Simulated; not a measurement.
Structure data:

```cif
data_structure
_symmetry_space_group_name_H-M 'P 1'
_symmetry_Int_Tables_number 1
_cell_length_a 5.9366
_cell_length_b 5.9366
_cell_length_c 9.5713
_cell_angle_alpha 90.000
_cell_angle_beta 90.000
_cell_angle_gamma 90.000
_cell_volume 337.33
loop_
_atom_site_label
_atom_site_type_symbol
_atom_site_fract_x
_atom_site_fract_y
_atom_site_fract_z
_atom_site_occupancy
Ge1 Ge 0.00000 0.50000 0.25000 1
Ge2 Ge 0.00000 0.00000 0.00000 1
Se1 Se 0.25000 0.26204 0.37500 1
Se2 Se 0.76204 0.25000 0.12500 1
Se3 Se 0.23796 0.75000 0.12500 1
Se4 Se 0.75000 0.73796 0.37500 1
Ge3 Ge 0.50000 0.00000 0.75000 1
Ge4 Ge 0.50000 0.50000 0.50000 1
Se5 Se 0.75000 0.76204 0.87500 1
Se6 Se 0.26204 0.75000 0.62500 1
Se7 Se 0.73796 0.25000 0.62500 1
Se8 Se 0.25000 0.23796 0.87500 1
```

**Work out the structure from the coordinates.**

The material is GeSe2. Space group: I-42d (No. 122). Lattice: body-centred tetragonal. Cell content 4 Ge, 8 Se; Z = 4. The polyhedra are GeSe4 tetrahedra; they share corners. Ge is coordinated by four Se in a distorted tetrahedral arrangement at 2.37 Å. The Se atoms are each bonded to two Ge in a bent arrangement at 2.37 Å. The bonds build a three-dimensional framework.

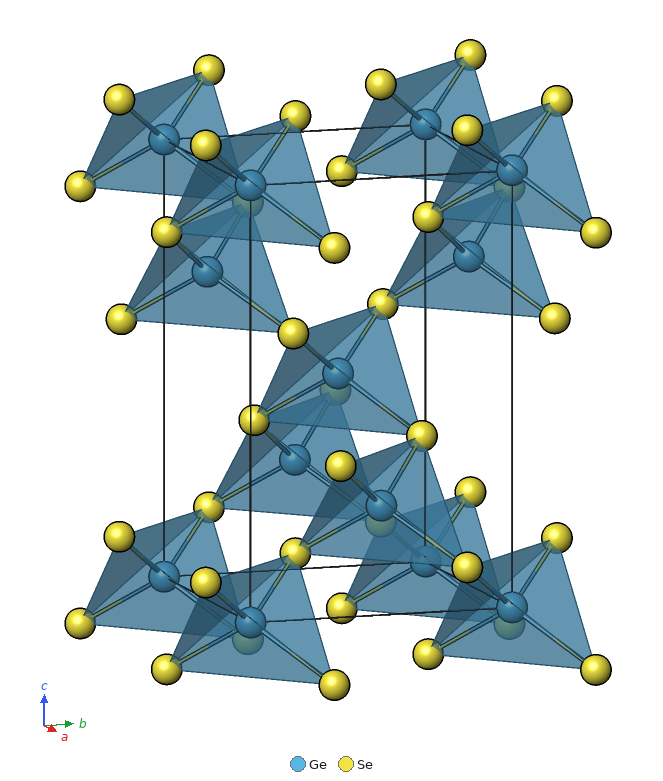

Drawn in the polyhedral manner and seen slightly off an axis. The lines enclose the conventional unit cell; boundary atoms appear with their images. A few atoms beyond the faces are included.

Provenance: a structure listed in the Materials Project. Earlier steps of the study may have refined or changed the cell and positions. The program was used for an electronic-structure calculation on it.

Run time: the PBE single point behind this (6 atoms in its input) took 16 s of wall time on 2 threads of Arm Neoverse V2, with a peak memory of 0.52 GiB. Launch command: `dft run input.yaml --threads 2 --pin off --max-ram 5120MiB --backend cpu --events-out ev --progress --plain --runs-dir out`. The host was shared, and the program was a development build.
